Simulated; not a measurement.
**Energy of AlN along a strain of the cell**

System: AlN (I4/mmm, 2 atoms in the cell).
Method: DFT LDA, scalar-relativistic, plane waves, PAW, no spin polarisation.

The 5 runs differ only in the geometry, by a strain of the cell at fixed fractional positions. Against run 3, the strain is εxx = η and εyy = η. The structure derives from a Materials Project entry.

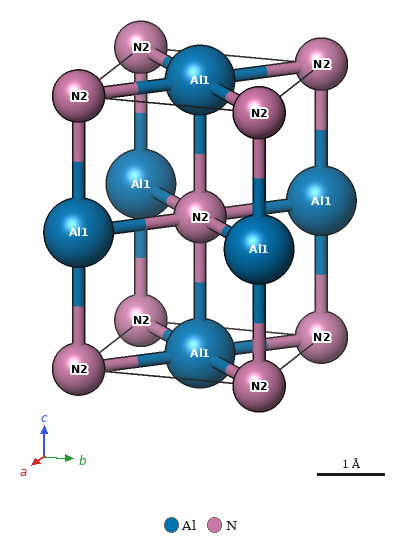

Figure 1. The structure of run 3 (ball-and-stick view of the cell 2 times as large as that of the calculation, set on its symmetry axes, seen slightly off an axis; atoms are numbered from 1 in the order of the input).

### Input of run 3
```yaml
crystal:
  lattice:
    - [0.0, 2.034518, 2.1362439]
    - [2.034518, 0.0, 2.1362439]
    - [2.034518, 2.034518, 0.0]
  atoms:
    - { symbol: Al, position: [0.5, 0.5, 0.5] }
    - { symbol: "N", position: [0.0, 0.0, 0.0] }
basis:
  ecutwfc: 420
kpoints:
  mp_grid: { grid: [10, 10, 10] }
hamiltonian:
  xc: lda
scf:
  occupations: { method: gaussian, width: 0.05 }
output:
  forces: true
  stress: true
  eigenvalues: true
```

Command:
```bash
dft run input.yaml --threads 1 --pin off --max-ram 1228MiB --backend cpu --events-out ev --progress --plain --runs-dir out
```

Run 4 differs from it as follows:
```diff
-    - [0.0, 2.034518, 2.1362439]
-    - [2.034518, 0.0, 2.1362439]
-    - [2.034518, 2.034518, 0.0]
+    - [0.0, 2.08538095, 2.1362439]
+    - [2.08538095, 0.0, 2.1362439]
+    - [2.08538095, 2.08538095, 0.0]
```

### Results, with one run withheld

| run | strain parameter η (%) | free energy per atom, from the lowest run given (meV) | pressure (GPa) | gap on the mesh (eV) |
| --- | --- | --- | --- | --- |
| 1 | −5.0000 | 18.33 | 8.06 | 4.24 |
| 2 | −2.5000 | 0.00 | −8.10 | 3.84 |
| 3 | 0.0000 | 29.50 | −20.27 | 3.51 |
| 4 | 2.5000 | ? | ? | ? |
| 5 | 5.0000 | 188.22 | −35.83 | 3.00 |

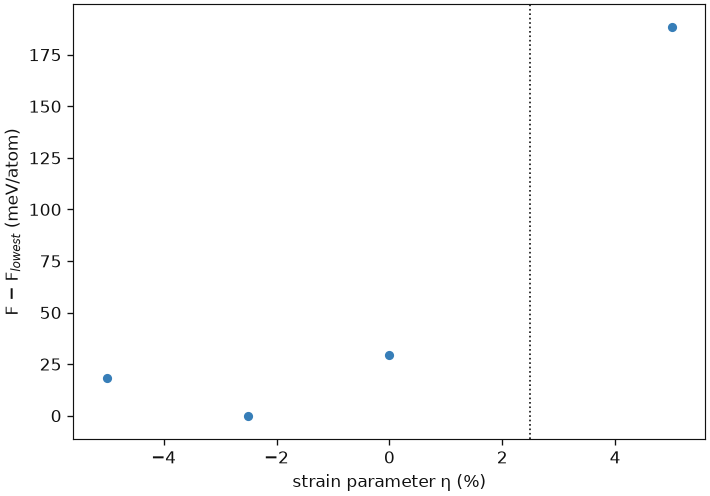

Figure 2. Free energy per atom of the runs given; the dotted line marks run 4.

Estimate the energy of run 4 from the others.

A quadratic polynomial in the coordinate, fitted to the 4 runs given, misses them by at most 3.18 meV per atom. With x = η + 0.6250, it reads F = 17.579 + 13.36 x + 3.0306 x² (meV per atom). At run 4 it gives 88.92 meV per atom, and the run itself gives 95.31. The fit has its minimum at η = −2.8292 %. The gap on the mesh goes, without turning, from 4.24 eV in run 1 to 3.00 eV in run 5; run 4 has 3.23 eV. These are gaps of this functional on this mesh, which can miss the band edges; they aren't the measured gap.

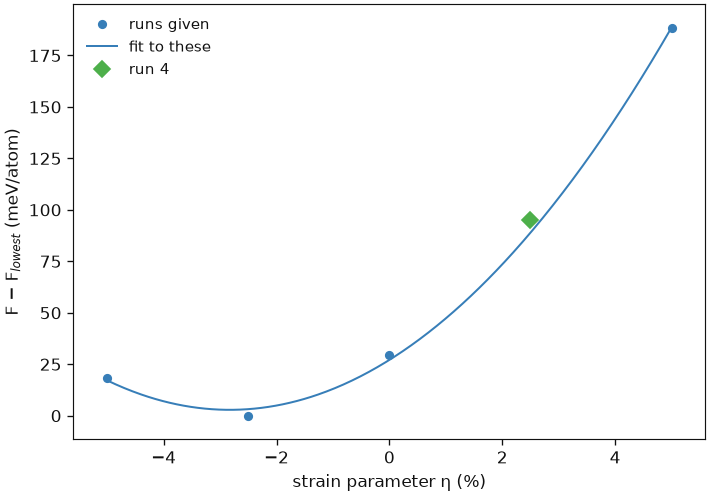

Figure 3. The fit and the withheld run.

### Output, shortened to warnings, some set-up lines, iterations and results (run 4)
```
Basis set: ecut = 420 eV, 339 PW (Γ)
Symmetry: 16 space group operations
k-points: 102 of 1000
Initial density: superposition of atomic densities (neutral atoms: chi_scale 0, normalization atom), corrected by the library's trained network
[...]
SCF iter   1: F=—  HF=-889.412199 eV  |F-HF|=—  |Δ(HF+E_count)|=         —  Δρ=8.76e-3  dr2=1.57e-2  ethr=1.77e-3  ⟨swp⟩=4.6  Hψ=5663  notcnv=0
SCF iter   2: F=—  HF=-889.407731 eV  |F-HF|=—  |Δ(HF+E_count)|=   4.47e-3  Δρ=3.45e-3  dr2=2.22e-3  ethr=1.96e-4  ⟨swp⟩=1.9  Hψ=1909  notcnv=0
SCF iter   3: F=—  HF=-889.406987 eV  |F-HF|=—  |Δ(HF+E_count)|=   7.45e-4  Δρ=3.86e-4  dr2=1.26e-5  ethr=2.78e-5  ⟨swp⟩=2.0  Hψ=1066  notcnv=0
SCF iter   4: F=—  HF=-889.406981 eV  |F-HF|=—  |Δ(HF+E_count)|=   5.29e-6  Δρ=2.33e-5  dr2=8.58e-8  ethr=1.57e-7  ⟨swp⟩=2.0  Hψ=1188  notcnv=0
SCF iter   5: F=-889.406981 eV  HF=-889.406981 eV  |F-HF|=1.78e-9  |Δ(HF+E_count)|=   2.46e-8  Δρ=4.00e-6  dr2=2.07e-9  ethr=1.07e-9  ⟨swp⟩=2.4  Hψ=1172  notcnv=0
SCF iter   6: F=-889.406981 eV  HF=-889.406981 eV  |F-HF|=1.06e-11  |Δ(HF+E_count)|=  6.83e-10  Δρ=3.19e-7  dr2=1.27e-11  ethr=2.59e-11  ⟨swp⟩=1.5  Hψ=2754  notcnv=0
SCF 1 converged in 6 iterations: F = -889.406981 eV  dr2 = 1.27e-11
SCF converged after 6 iterations
Free energy (F): -889.406981 eV
Harris-Foulkes:  -889.406981 eV  (|F-HF|=1.06e-11)
Internal energy: -889.406981 eV  (E = F + TS)
E sigma→0 (E₀):  -889.406981 eV
Fermi energy:    11.076896 eV
--- Per-component energies (eV) ---
  E_band       = 27.477007
  E_kinetic    = 156.788157
  E_local      = -181.557837  (includes V_loc(G=0)·N_el)
  E_nonlocal   = 55.328709
  E_hartree    = 63.912195
  E_xc         = -100.340381
  E_vxc        = -107.416401  (∫ρ·V_xc dr)
  E_paw        = -560.802177  (= ΣΔE_a)
  E_vpaw       = -23.490051  (= ΣTr[D̂ρ^β])
  E_aug_tail   = 0.000089  (compensation charges beyond the density's cutoff)
  E_ewald      = -322.871497
  E_core_change = 0.135761  (= ΣΔE_core)
  E_smearing   = -0.000000  (= −TS)
  E_closure    = 0.000000  (closes the sum)
  Σ components = -889.406981   (vs F -889.406981, Δ=0.00e0)
--- Forces (eV/Å), atoms counted from 1 ---
  atom   1  Al     0.00000000    -0.00000000     0.00000000
  atom   2  N     -0.00000000     0.00000000     0.00000000
  max |Σ_I F_I| component: 1.97e-31 eV/Å
--- Stress (GPa, compression-positive) ---
      -28.550239       0.000000       0.000000
        0.000000     -28.550239       0.000000
        0.000000       0.000000     -30.766495
  P = ⅓ Tr σ = -29.2890 GPa (-292.890 kbar)
```

Run times: 5 timed runs behind this (LDA single point; inputs of 2 atoms) took 0.7 to 1.2 s of wall time each (median 0.95 s), on one thread (processor not recorded). The program was a development build.
